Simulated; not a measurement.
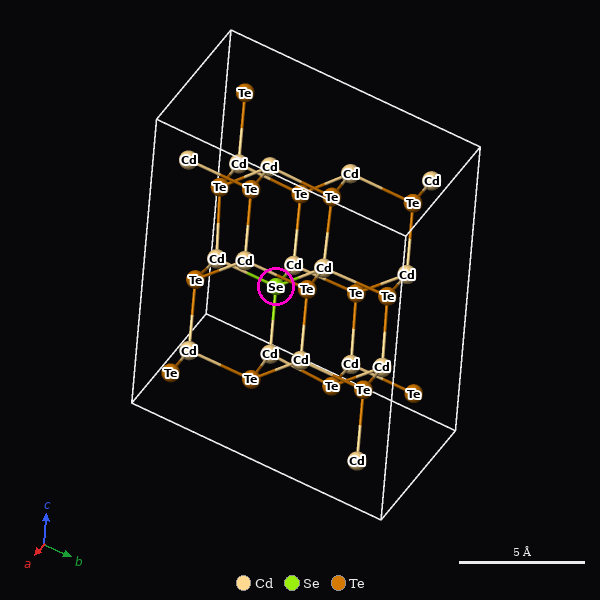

We look at a ball-and-stick model of the crystal slightly off an axis. The outline marks the supercell. The host is CdTe, in a cell of 32 sites, and the cell is neutral. A ring marks the defect's site.

Question: Identify the point defect.

Answer: Selenium on a tellurium site (a substitutional impurity). It is bonded to four Cd in a tetrahedral arrangement at about 2.7 Å.

The atoms were relaxed in the host's cell with the program, DFT PBE, scalar-relativistic, plane waves, PAW.

Time and hardware: the PBE relaxation behind this took 1.9 min of wall time on 8 threads of Arm Neoverse V1. Shared machine; development build.
